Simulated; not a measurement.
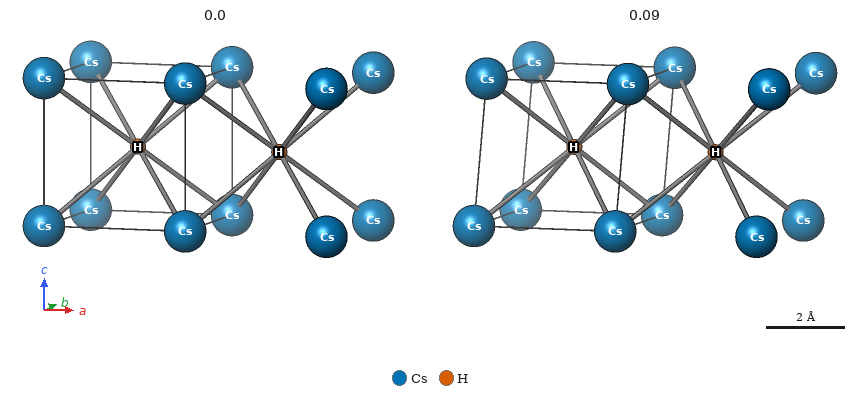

A crystal of CsH (set up in Pm-3m), under shear of c along a (cell held, atoms fixed by symmetry), with energies (extrapolated to zero smearing) counted from the relaxed crystal, which is the row at zero. The picture shows the first and the last member. The picture is a ball-and-stick view of the cell of the calculation, repeated 2 × 1 × 1 with one cell outlined, seen slightly off an axis.

Computed with an electronic-structure code: DFT PBE, scalar-relativistic, plane waves, PAW. Settings: plane-wave cutoff 420 eV; k-point mesh 6 × 6 × 6; occupations gaussian; smearing width 0.02 eV; no spin polarisation.

| strain | energy (meV/atom) | a (Å) | c (Å) | band gap (eV) |
| --- | --- | --- | --- | --- |
| 0.0 | 0.00 | 3.854 | 3.854 | 2.61 |
| 0.015 | ? | ? | ? | ? |
| 0.03 | 0.29 | 3.854 | 3.855 | 2.61 |
| 0.045 | 0.67 | 3.854 | 3.858 | 2.60 |
| 0.06 | 1.20 | 3.854 | 3.861 | 2.59 |
| 0.09 | 2.72 | 3.854 | 3.869 | 2.52 |

Q: Fill in the missing row.

A: A parabola through three neighbouring rows (0.0, 0.03, 0.045) gives, with Lagrange weights, (0.3333)(0.00) + (1.0000)(0.29) + (−0.3333)(0.67) = 0.07 meV/atom. The calculation gives 0.07 meV/atom (a = 3.854 Å, c = 3.854 Å). The estimate is right to the digits shown. For the gap a parabola through the rows 0.0, 0.03, 0.045 gives 2.61 eV, and the calculation 2.61 eV (semilocal gaps, lower than measured ones as a rule). From the first member to the last: Cs–H 3.337 → 3.440 Å, Cs–H 3.337 → 3.240 Å.

The whole series:

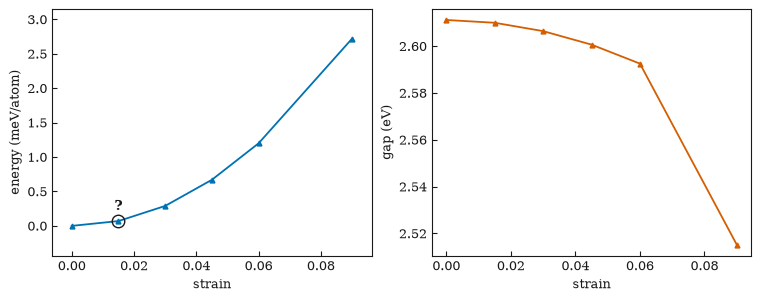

Time and hardware: 6 of the runs behind this (PBE single point; inputs of 2 atoms) needed 0.56 to 3.4 s of wall time each (median 3.2 s), on one thread (processor not recorded). Launch command of the longest: `dft run input.yaml --threads 1 --pin off --max-ram 1331MiB --backend cpu --events-out ev --progress --plain --runs-dir out`. The program was a development build.
